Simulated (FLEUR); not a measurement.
**Energy of InP along an even scaling of the cell**

System: InP (2 atoms in the cell).
Method: Kohn-Sham DFT of a periodic cell, AM05, all-electron, no spin polarisation (FLEUR MaX-R8.1 (later development tree)).

The 5 runs differ only in the geometry, by an even scaling of the cell at fixed fractional positions. The structure derives from an entry of the Crystallography Open Database.

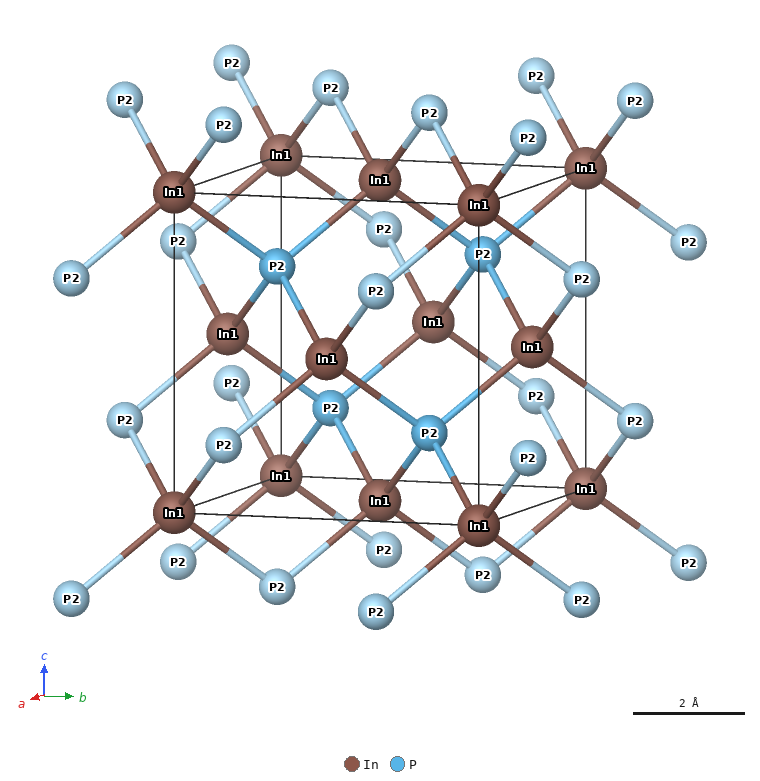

Figure 1. The structure of run 3 (ball-and-stick view of the cell 4 times as large as that of the calculation, set on its symmetry axes, seen slightly off an axis; neighbours outside the cell are drawn fainter; atoms are numbered from 1 in the order of the input).

### Input of run 3
```
<?xml version="1.0" encoding="UTF-8" standalone="no"?>
<fleurInput fleurInputVersion="0.39">
   <comment>
      InP                                                                                                 
   </comment>
   <calculationSetup>
      <cutoffs Kmax="5.0" Gmax="15.5" GmaxXC="15.5" numbands="0"/>
      <scfLoop itmax="60" minDistance="0.00001" maxIterBroyd="15" imix="Anderson" alpha="0.05" precondParam="0.0" spinf="2.0" sdNocoIR="T"/>
      <coreElectrons ctail="T" frcor="F" kcrel="0" coretail_lmax="0"/>
      <xcFunctional name="LibXC" relativisticCorrections="F">
         <LibXCName exchange="gga_x_am05" correlation="gga_c_am05"/>
      </xcFunctional>
      <magnetism jspins="1"/>
      <soc l_soc="F" theta="0.0" phi="0.0" spav="F"/>
      <expertModes spex="0" secvar="F"/>
      <geometryOptimization l_f="F" forcealpha="1.0" forcemix="BFGS" epsdisp="0.00001" epsforce="0.00001"/>
      <ldaU l_linMix="F" mixParam="0.05" spinf="1.0"/>
   </calculationSetup>
   <cell>
      <bzIntegration valenceElectrons="32.0" mode="hist" fermiSmearingEnergy="0.00183747">
         <kPointListSelection listName="default-1"/>
         <!-- k-points included here -->
         <xi:include xmlns:xi="http://www.w3.org/2001/XInclude" href="kpts.xml"> </xi:include>
      </bzIntegration>
      <!-- symmetry operations included here -->
      <xi:include xmlns:xi="http://www.w3.org/2001/XInclude" href="sym.xml"> </xi:include>
      <bulkLattice scale="1.0000000000">
         <bravaisMatrix>
            <row-1>    0.0000000000000000     5.5378424081402997     5.5378424081402997</row-1>
            <row-2>    5.5378424081402997     0.0000000000000000     5.5378424081402997</row-2>
            <row-3>    5.5378424081402997     5.5378424081402997     0.0000000000000000</row-3>
         </bravaisMatrix>
      </bulkLattice>
   </cell>
   <atomSpecies>
      <species name="Indium (In)" element="In" atomicNumber="49">
         <mtSphere radius="2.35" gridPoints="801" logIncrement="0.016"/>
         <atomicCutoffs lmax="10" lnonsphr="8"/>
         <electronConfig flipSpins="F">
            <coreConfig>(1s1/2) (2s1/2) (2p1/2) (2p3/2) (3s1/2) (3p1/2) (3p3/2) (3d3/2) (3d5/2)</coreConfig>
            <valenceConfig>(4s1/2) (4p1/2) (4p3/2) (5s1/2) (4d3/2) (4d5/2) (5p1/2) (5p3/2)</valenceConfig>
            <stateOccupation state="(5p1/2)" spinUp="0.166667" spinDown="0.166667"/>
            <stateOccupation state="(5p3/2)" spinUp="0.333333" spinDown="0.333333"/>
         </electronConfig>
         <energyParameters s="5" p="5" d="4" f="4"/>
         <lo type="SCLO" l="0" n="4" eDeriv="0"/>
         <lo type="SCLO" l="1" n="4" eDeriv="0"/>
         <lo type="SCLO" l="1" n="4" eDeriv="1"/>
         <lo type="SCLO" l="2" n="4" eDeriv="2"/>
         <lo type="SCLO" l="3" n="4" eDeriv="2"/>
      </species>
      <species name="Phosphorous (P)" element="P" atomicNumber="15">
         <mtSphere radius="1.96" gridPoints="669" logIncrement="0.017"/>
         <atomicCutoffs lmax="8" lnonsphr="6"/>
         <electronConfig flipSpins="F">
            <coreConfig>(1s1/2) (2s1/2)</coreConfig>
            <valenceConfig>(2p1/2) (2p3/2) (3s1/2) (3p1/2) (3p3/2)</valenceConfig>
            <stateOccupation state="(3p1/2)" spinUp="0.500000" spinDown="0.500000"/>
            <stateOccupation state="(3p3/2)" spinUp="1.000000" spinDown="1.000000"/>
         </electronConfig>
         <energyParameters s="3" p="3" d="3" f="4"/>
         <lo type="SCLO" l="1" n="2" eDeriv="0"/>
         <lo type="SCLO" l="0" n="3" eDeriv="2"/>
         <lo type="SCLO" l="2" n="3" eDeriv="2"/>
         <lo type="SCLO" l="3" n="4" eDeriv="2"/>
      </species>
   </atomSpecies>
   <atomGroups>
      <atomGroup species="Indium (In)">
         <relPos label="                   1">.0000000000 .0000000000 .0000000000</relPos>
         <force calculate="T" relaxXYZ="TTT"/>
      </atomGroup>
      <atomGroup species="Phosphorous (P)">
         <relPos label="                   2">-1.000/4.000 -1.000/4.000 -1.000/4.000</relPos>
         <force calculate="T" relaxXYZ="TTT"/>
      </atomGroup>
   </atomGroups>
   <output dos="F" band="F" slice="F">
      <checks vchk="F" cdinf="F"/>
      <bandDOS minEnergy="-.5*Htr" maxEnergy="0.5*Htr" sigma="0.015" storeEVData="T"/>
      <vacuumDOS vacdos="F" integ="F" star="F" nstars="0" locx1="0.0" locy1="0.0" locx2="0.0" locy2="0.0" nstm="0" tworkf="0.0"/>
      <unfoldingBand unfoldBand="F" supercellX="1" supercellY="1" supercellZ="1"/>
      <plotting iplot="0" polar="F">
         <plot TwoD="T" vec1="  1.0  0.0  0.0" vec2="  0.0  1.0  0.0" vec3="  0.0  0.0  1.0" zero="  0.0  0.0  0.0" file="plot"/>
      </plotting>
      <chargeDensitySlicing numkpt="0" minEigenval="0.0" maxEigenval="0.0" nnne="0" pallst="F"/>
      <specialOutput eonly="F"/>
      <moessbauerParams electricFieldGradient="T" isomerShift="T" coreHyperfine="T" valenceHyperfine="T"/>
      <magneticCircularDichroism mcd="F" energyLo="-10.0" energyUp="0.0"/>
   </output>
  <!-- We include the file relax.xml here to enable relaxations (see documentation) -->
  <xi:include xmlns:xi="http://www.w3.org/2001/XInclude" href="relax.xml"> <xi:fallback/> </xi:include>
</fleurInput>
```

Command:
```bash
inpgen -f crystal.txt -profile fastHighL; fleur_MPI
```

Lattice vectors (Å) and fractional positions of run 3:
```
   0.000000    2.930500    2.930500
   2.930500    0.000000    2.930500
   2.930500    2.930500    0.000000
In  0.000000  0.000000  0.000000
P   0.750000  0.750000  0.750000
```

Run 2 has the same physical settings and fractional positions; its lattice vectors (Å) are:
```
   0.000000    2.890894    2.890894
   2.890894    0.000000    2.890894
   2.890894    2.890894    0.000000
```

### Results, with one run withheld

| run | volume per atom (Å³) | free energy per atom, from the lowest run given (meV) | gap on the mesh (eV) |
| --- | --- | --- | --- |
| 1 | 23.657 | 30.33 | 1.03 |
| 2 | 24.160 | ? | ? |
| 3 | 25.167 | 0.00 | 0.69 |
| 4 | 26.173 | 2.66 | 0.48 |
| 5 | 26.677 | 9.48 | 0.37 |

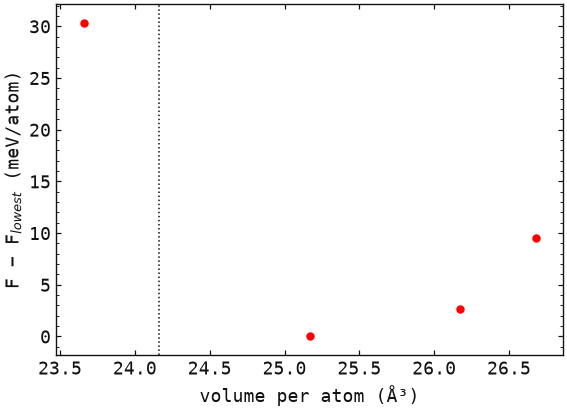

Figure 2. Free energy per atom of the runs given; the dotted line marks run 2.

Fit the runs given and predict run 2.

A quadratic polynomial in V^(−2/3) (the Birch–Murnaghan form), fitted to the 4 runs given, misses them by at most 0.05 meV per atom. With x = V^(−2/3) − 0.11581 Å⁻², it reads F = −0.76534 + 686.14 x + 8.9039e+05 x² (meV per atom). At run 2 it gives 15.05 meV per atom, and the run itself gives 15.02. The fit has its minimum at 25.501 Å³ per atom, where V d²F/dV² gives 66.2 GPa: the bulk modulus at this level, since symmetry fixes the shape and the positions. The gap on the mesh goes, without turning, from 1.03 eV in run 1 to 0.37 eV in run 5; run 2 has 0.92 eV. These are gaps of this functional on this mesh, which can miss the band edges; they aren't the measured gap.

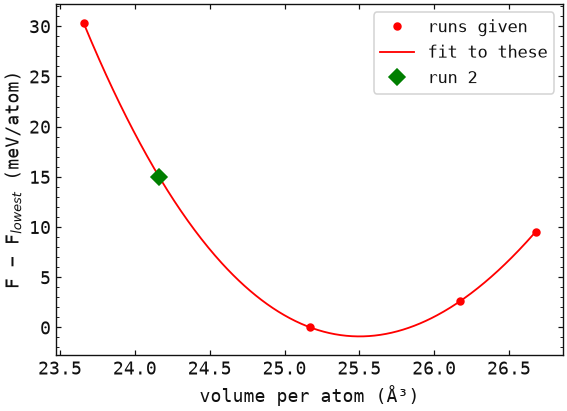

Figure 3. The fit and the withheld run.

### Output (run 2)
```
Welcome to FLEUR        (www.flapw.de)
      MaX-Release 8.1          (www.max-centre.eu)
 func_ids         135         120         135         120
The functional 'Armiento & Mattsson 05' is an exchange functional, it belongs to the 'GGA' family and is defined in the reference(s):
[1] R. Armiento and A. E. Mattsson.,  Phys. Rev. B 72, 085108 (2005)
[2] A. E. Mattsson, R. Armiento, J. Paier, G. Kresse, J. M. Wills, and T. R. Mattsson.,  J. Chem. Phys. 128, 084714 (2008)
The functional 'Armiento & Mattsson 05' is a correlation functional, it belongs to the 'GGA' family and is defined in the reference(s):
[1] R. Armiento and A. E. Mattsson.,  Phys. Rev. B 72, 085108 (2005)
[2] A. E. Mattsson, R. Armiento, J. Paier, G. Kresse, J. M. Wills, and T. R. Mattsson.,  J. Chem. Phys. 128, 084714 (2008)
 Using same functional for VXC and EXC

 ========== k-point set info ==========
 Selected k-point list: default-1
 k-point list type: mesh
 8 x 8 x 8
 Number of k points: 29

 ------------Calculation Setup---------------------------
 Number of MPI-tasks      :            1
 Number of PE/node        :            1
 Number of OMP-threads    :            1
 Most efficient MPI parallelization for:
           1          29
 Additional eigenvalue parallelization possible
 Number of basis functions:          771
 Approximate size of matrices (H+S) per k-point:         0.018 GB
 --------------------------------------------------------

 Iteration:     1   Distance:       7.48512255 me/bohr^3

 Iteration:     2   Distance:       6.83645962 me/bohr^3

 Iteration:     3   Distance:       3.45792018 me/bohr^3

 Iteration:     4   Distance:       1.21230560 me/bohr^3

 Iteration:     5   Distance:       0.70222739 me/bohr^3

 Iteration:     6   Distance:       0.21803042 me/bohr^3

 Iteration:     7   Distance:       0.19513535 me/bohr^3

 Iteration:     8   Distance:       0.02574199 me/bohr^3

 Iteration:     9   Distance:       0.02120429 me/bohr^3

 Iteration:    10   Distance:       0.01270250 me/bohr^3

 Iteration:    11   Distance:       0.01265650 me/bohr^3

 Iteration:    12   Distance:       0.00469377 me/bohr^3

 Iteration:    13   Distance:       0.00383276 me/bohr^3

 Iteration:    14   Distance:       0.00014018 me/bohr^3

 Iteration:    15   Distance:       0.00003195 me/bohr^3

 Iteration:    16   Distance:       0.00003017 me/bohr^3

 Iteration:    17   Distance:       0.00000925 me/bohr^3

 ********************************************************************
 Run finished successfully
 Stop message:
   all done
 ********************************************************************
```

Run times: 5 timed runs behind this (AM05 equation of state; inputs of 2 atoms) needed 3.1 to 5.2 min of wall time each (median 4.1 min), on one thread of Arm Neoverse V1. The hosts were shared, so the times are rough.
